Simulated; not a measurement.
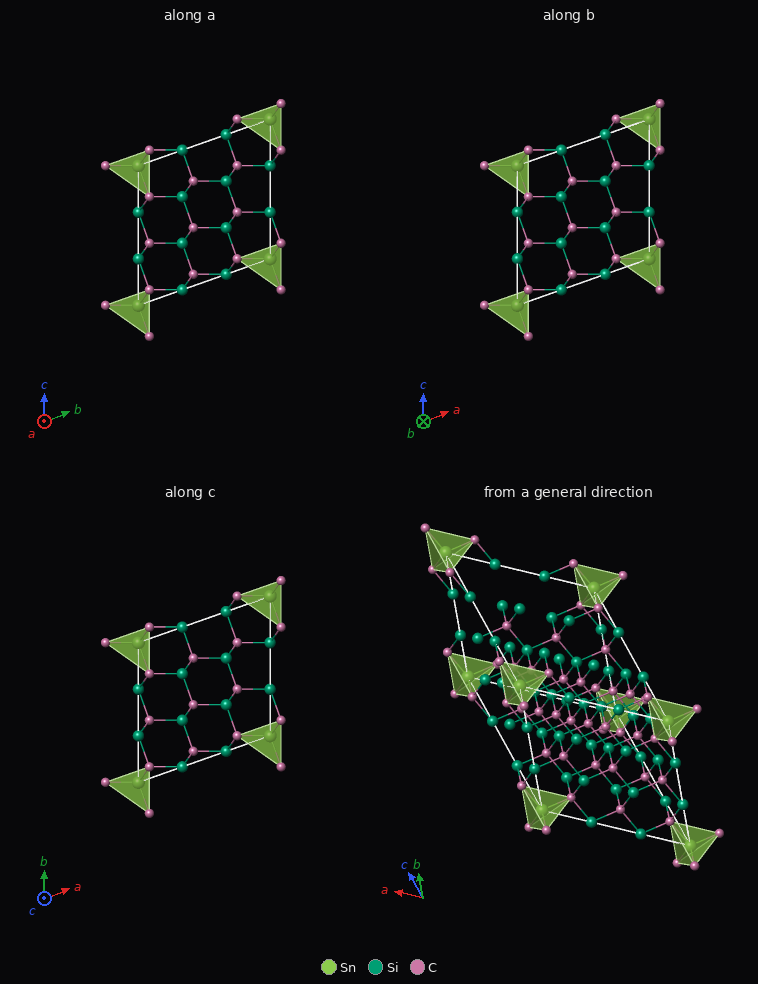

The image is a polyhedral drawing of a crystal, viewed along the a axis, along the b axis, along the c axis and from a general direction. The simulation cell is outlined; an atom on or near a face, edge or corner is repeated at each equivalent position. Some atoms of the next cells are drawn as well.

The composition is Si$_{26}$SnC$_{27}$.

> Which atoms are bonded to Si?

Four C in a tetrahedral arrangement.

> Describe the coordination of Sn.

Each Sn has four C in a tetrahedral arrangement.

> How do the bonded atoms link up through the crystal?

The bonds build a three-dimensional framework.

> Name the polyhedra and say how they connect.

The polyhedra are SnC4 tetrahedra; they share no atoms with one another.

The cell started as a structure as deposited in the Crystallography Open Database, repeated into a supercell with a point defect put in. Earlier steps of the study may have refined or changed the cell and positions. It was the input of a calculation with the program.

At this level of theory the cell isn't at rest (compressed, at 9 GPa and force components up to 3.8 eV/Å), so its distances can differ from those at equilibrium, the more so the softer the solid.

Timing: the run behind this (54 atoms in its input) took 36 s of wall time on one thread of Intel Xeon 6975P-C (Granite Rapids). Launch command: `dft run input.yaml --threads 1 --pin off --max-ram 3072MiB --backend cpu --events-out ev --progress --plain --runs-dir out`. The host was shared, and the program was a development build.
